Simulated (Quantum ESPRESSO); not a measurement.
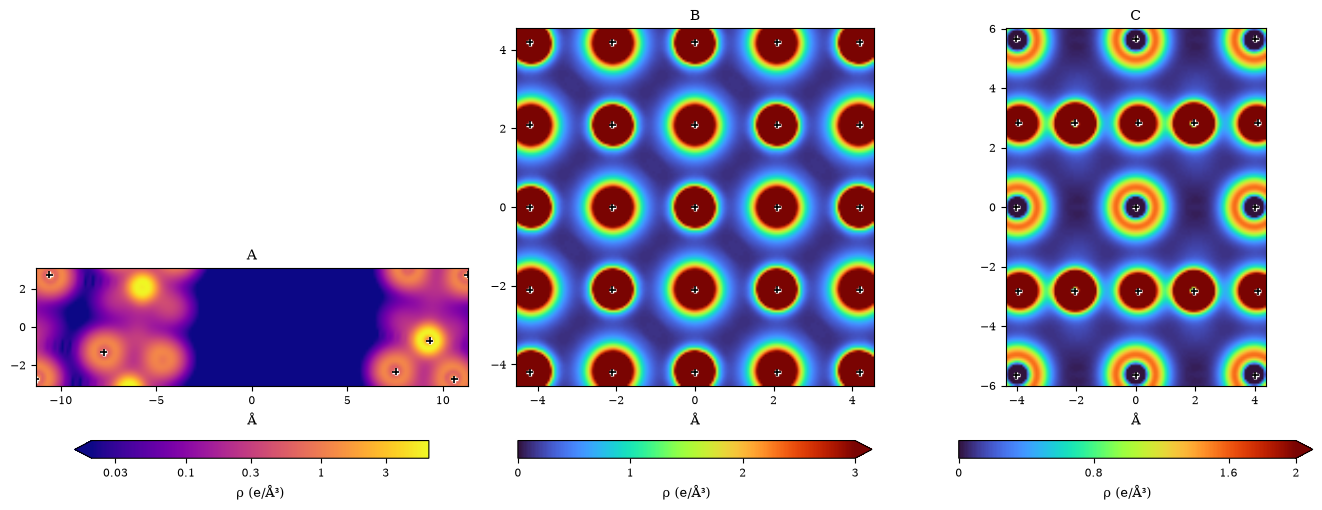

The valence charge density (pseudo) of 3 systems, each on a plane through atoms (crosses mark nuclei in the plane).

Theory: Quantum ESPRESSO, Kohn-Sham DFT of a periodic cell, PBEsol, GBRV 1.5 PBEsol.

System 1: MgO, the (001) plane of the conventional cell. Space group Fm-3m; a cell that goes back to a database of computed crystals (as listed there, or changed since), not necessarily the ambient phase; computed pressure about 2 GPa in this cell.

```
Mg O
1.0
     4.19400    0.00000    0.00000
     0.00000    4.19400    0.00000
     0.00000    0.00000    4.19400
Mg O
4 4
Direct
  0.00000 0.00000 0.00000
  0.50000 0.50000 0.00000
  0.50000 0.00000 0.50000
  0.00000 0.50000 0.50000
  0.50000 0.00000 0.00000
  0.00000 0.50000 0.00000
  0.00000 0.00000 0.50000
  0.50000 0.50000 0.50000
```

System 2: MoS$_{2}$, the (111) plane of the conventional cell. Space group P-3m1; a cell that goes back to a database of computed crystals (as listed there, or changed since), not necessarily the ambient phase; computed pressure about −2 GPa in this cell.

System 3: BaTiO$_{3}$, the (110) plane of the conventional cell. Space group P4mm; not relaxed (largest force 0.3 eV/Å); computed pressure about −3 GPa in this cell.

```
CELL_PARAMETERS angstrom
3.99980 0.00000 0.00000
0.00000 3.99980 0.00000
0.00000 0.00000 4.01800
ATOMIC_POSITIONS crystal
Ba 0.00000 0.00000 0.00000
Ti 0.50000 0.50000 0.49000
O 0.00000 0.50000 0.51700
O 0.50000 0.00000 0.51700
O 0.50000 0.50000 0.01900
```

Question: Match each panel to its system.

Answer: Panel A is system 2, MoS$_{2}$: the plane holds Mo and S. Mo–S (2.41 Å): ρ is about 0.61 e/Å³ halfway. Panel B is system 1, MgO: the plane holds Mg and O. Mg–O (2.10 Å): the density is about 0.34 e/Å³ at the midpoint. Panel C is system 3, BaTiO$_{3}$: the plane holds Ba, Ti and O. Ti–O (1.89 Å): ρ is about 0.85 e/Å³ halfway.

Run times: 3 timed runs behind this (PBEsol single point; inputs of 2 to 6 atoms) needed 7.8 s to 1.7 min of wall time each, on 2 MPI ranks of AMD EPYC 7R43 (Zen 3) or Intel Xeon Platinum 8259CL (Skylake/Cascade Lake). The hosts were shared with other jobs, which can slow a run. Quantum ESPRESSO was version 7.5.
